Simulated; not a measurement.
System: InTe.

Input

```
crystal:
  lattice:
    - [0.0, 2.8849998348, 2.8849998348]
    - [2.8849998348, 0.0, 2.8849998348]
    - [2.8849998348, 2.8849998348, 0.0]
  atoms:
    - { symbol: In, position: [0.0, 0.0, 0.0] }
    - { symbol: Te, position: [0.5, 0.5, 0.5] }
basis:
  ecutwfc: 420
  ecutrho_ratio: 4
kpoints:
  mp_grid: { grid: [8, 8, 8] }
  band_path:
    path:
      - [[0.0, 0.0, 0.0], [0.5, 0.0, 0.5], [0.625, 0.25, 0.625]]
      - [[0.375, 0.375, 0.75], [0.0, 0.0, 0.0], [0.5, 0.5, 0.5], [0.5, 0.25, 0.75], [0.5, 0.0, 0.5]]
    npoints: 10
hamiltonian:
  xc: pbe
scf:
  occupations: { method: gaussian, width: 0.05 }
output:
  forces: true
  stress: true
  eigenvalues: true
  populations: true
  eigenstates:
    nscf_kmesh: { grid: [16, 16, 16] }
    de_dk: true
    e_range: [-2.5, 2.5]
  write_density: true
  write_potential: true
  elf: true
  volumetric_format: npy
magnetization:
  noncollinear: true
  spin_orbit: true
```

Run with:

```sh
dft run input.yaml --threads 4 --pin off --max-ram 9216MiB --backend cpu --events-out ev --progress --plain --runs-dir out
```

Below, planes, directions and counts refer to the conventional cell (a = 5.77 Å, b = 5.77 Å, c = 5.77 Å, α = 90.00°, β = 90.00°, γ = 90.00°).

Space group Fm-3m; started from the InTe prototype; computed pressure about 19 GPa in this cell.

Computed with DFT PBE, spin-orbit coupling, plane waves, PAW.

> What can the converged valence pseudo-density and electron localisation function tell about the bonding?

In–Te (2.88 Å): the density is about 0.32 e/Å³ at the midpoint; the ELF is about 0.50 at the midpoint.

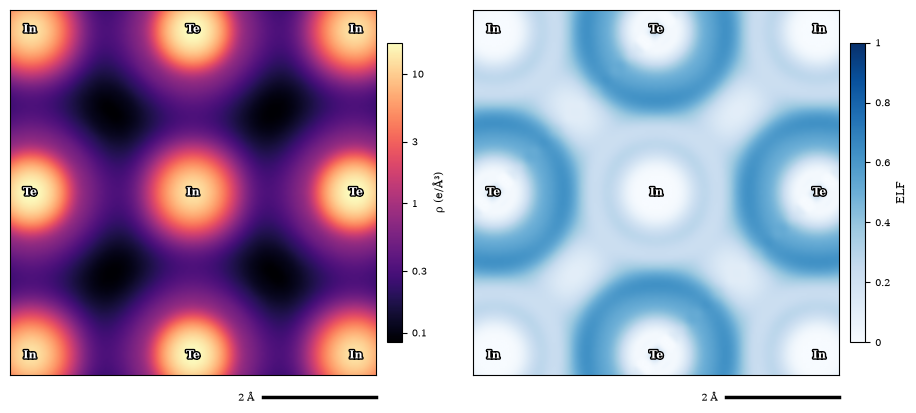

Computed valence pseudo-density and electron localisation function on the (100) plane of the conventional cell, in this order. 

The density is the valence pseudo-density of a PAW calculation; it isn't the true density close to the nuclei.

Time and hardware: the PBE single point with spin-orbit coupling behind this (2 atoms in its input) needed 20 s on 4 threads of Intel Xeon Platinum 8259CL (Skylake/Cascade Lake), with a peak memory of 0.7 GiB. The host was shared with other jobs. The program was a development build.
